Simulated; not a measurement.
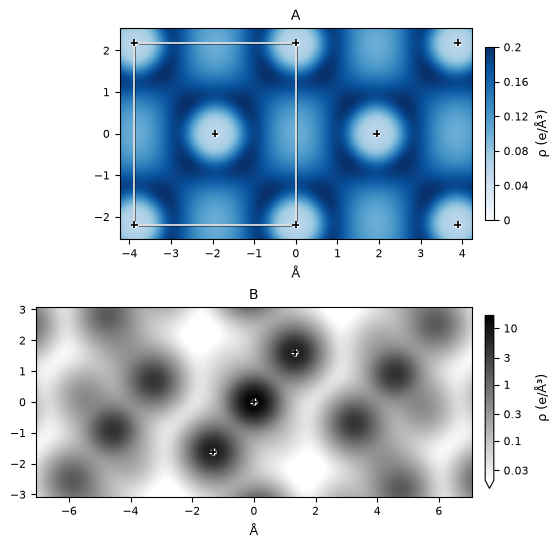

The valence electron density of 2 systems, each on a plane through atoms (crosses mark nuclei in the plane).

The calculation used DFT r2SCAN, scalar-relativistic, plane waves, PAW.

System 1: SnO$_{2}$, the (111) plane of the conventional cell. Space group R-3m; a cell that goes back to a database of computed crystals (as listed there, or changed since), not necessarily the ambient phase.

```yaml
crystal:
  lattice:
    - [3.20964, 0.00000, 0.00000]
    - [-1.60482, 2.77963, 0.00000]
    - [0.00000, 0.00000, 13.06486]
  atoms:
    - { symbol: Sn, position: [0.33333, 0.66667, 0.16667] }
    - { symbol: Sn, position: [0.00000, 0.00000, 0.50000] }
    - { symbol: Sn, position: [0.66667, 0.33333, 0.83333] }
    - { symbol: O, position: [0.00000, 0.00000, 0.24125] }
    - { symbol: O, position: [0.66667, 0.33333, 0.57458] }
    - { symbol: O, position: [0.33333, 0.66667, 0.90791] }
    - { symbol: O, position: [0.66667, 0.33333, 0.09209] }
    - { symbol: O, position: [0.33333, 0.66667, 0.42542] }
    - { symbol: O, position: [0.00000, 0.00000, 0.75875] }
```

System 2: Al, the (110) plane of the conventional cell. Space group I4/mmm; changed on purpose from its base cell (strain +0.080 along x and y, -0.040 along z, atoms carried along); computed pressure about −9 GPa in this cell; computed without spin polarisation.

```
CELL_PARAMETERS angstrom
2.18590 -2.18590 0.00000
2.18590 2.18590 0.00000
0.00000 0.00000 3.88604
ATOMIC_POSITIONS crystal
Al 0.00000 0.00000 0.00000
Al 0.50000 0.50000 0.50000
```

> Which map belongs to which system?

Panel A is system 2, Al: the plane holds Al. Al–Al (2.92 Å): ρ at the midpoint is about 0.18 e/Å³. Panel B is system 1, SnO$_{2}$: the plane holds Sn and O. Sn–O (2.09 Å): ρ is about 0.63 e/Å³ halfway.

Wall times: r2SCAN single point, 12 s on one thread of Arm Neoverse V1; r2SCAN cell relaxation (3 atoms), 97 s on one thread of virtual AMD Turin (Zen 5). Launch command: `dft run input.yaml --threads 1 --pin off --max-ram 2560MiB --backend cpu --events-out ev --progress --plain --runs-dir out`. Each time covers all that its run computed. The hosts were shared, and the program was a development build.
